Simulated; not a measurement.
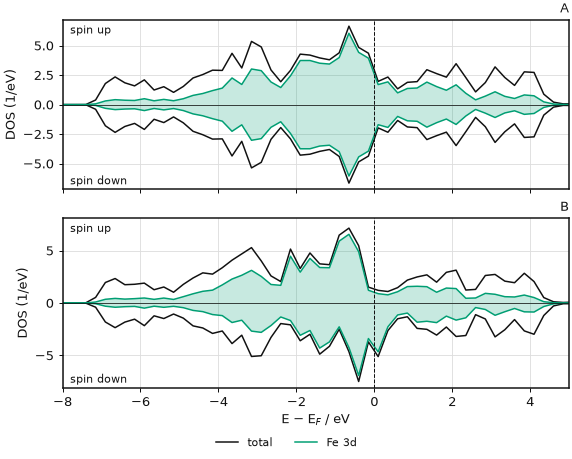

Spin-resolved densities of states of FeP, space group Pnma (No. 62), 8 atoms in the cell, a database entry, rescaled, in two magnetic states on the same cell (spin down negative; each from its own Fermi level). Level of theory: DFT with PBE, PAW plane waves, spin-polarised, 4×6×3 k mesh, 420 eV cutoff, Fermi-Dirac smearing of 0.1 eV.

Which panel is which state: ferromagnetic and antiferromagnetic?

A is antiferromagnetic (net moment 0.0 μB, local moments 2.4 μB in all, metal); B is ferromagnetic (net moment 1.7 μB, local moments 2.0 μB in all, metal). Unequal spin channels mark a net moment; equal ones mean that moments cancel or are absent.

Which of these states is lowest in energy?

The two lowest lie within 1 meV an atom, the ferromagnetic one lower, which is too close to call at this level.

Timing: of two timed runs behind this (inputs of 8 atoms), the shorter took 3.4 min of wall time and the longer 5 min, on one thread (processor not recorded). The program was a development build.
